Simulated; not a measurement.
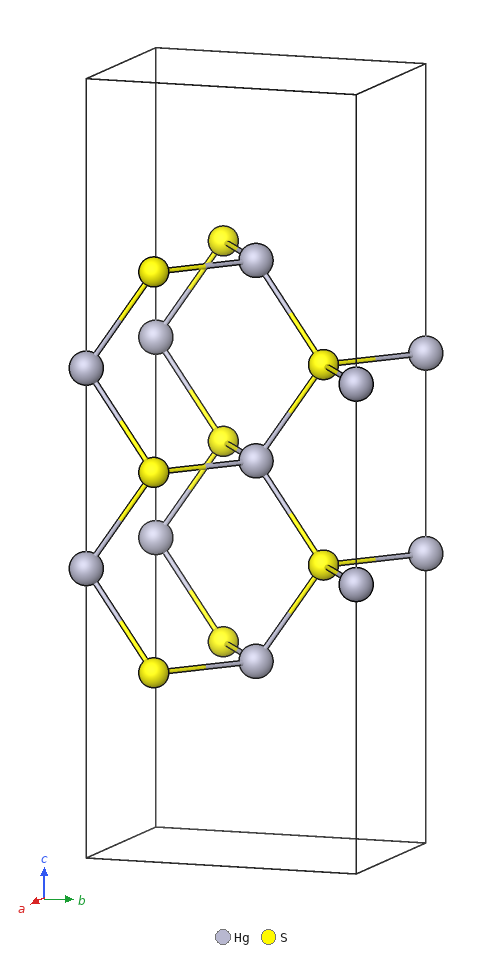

Ball-and-stick representation of a periodic structure, projected slightly off an axis. Thin lines show the simulation cell, with boundary atoms drawn in all their periodic places.

The structure is one of HgS. With Z = 5, the cell contains 5 Hg, 5 S. Hg takes three kinds of site: two a cell with three S in a trigonal pyramidal arrangement; two a cell with four S in a tetrahedral arrangement; one a cell with four S in a tetrahedral arrangement. S takes three kinds of site: two a cell with three Hg in a trigonal pyramidal arrangement; two a cell with four Hg in a tetrahedral arrangement; one a cell with four Hg in a tetrahedral arrangement. The contacts within bonding distance build HgS layers parallel to (001).

Origin of the cell: a structure based on an entry of the Crystallography Open Database, from which, or from its relaxed cell, a slab was cut. Earlier steps of the study, as a rule a relaxation of our own, may have changed the cell and positions, so they can lie some per cent off the listed ones. It went into a calculation with the program.

At this level of theory the run's own cell isn't at rest (forces up to 1.3 eV/Å), so its distances can differ from those at equilibrium, the more so the softer the solid.

The PBE single point behind this (10 atoms in its input) took 14 s of wall time on 4 threads of Arm Neoverse V1, with a peak memory of 1.1 GiB. Launch command: `dft run input.yaml --threads 4 --pin off --max-ram 10240MiB --backend cpu --events-out ev --progress --plain --runs-dir out`. The host was shared, and the program was a development build.
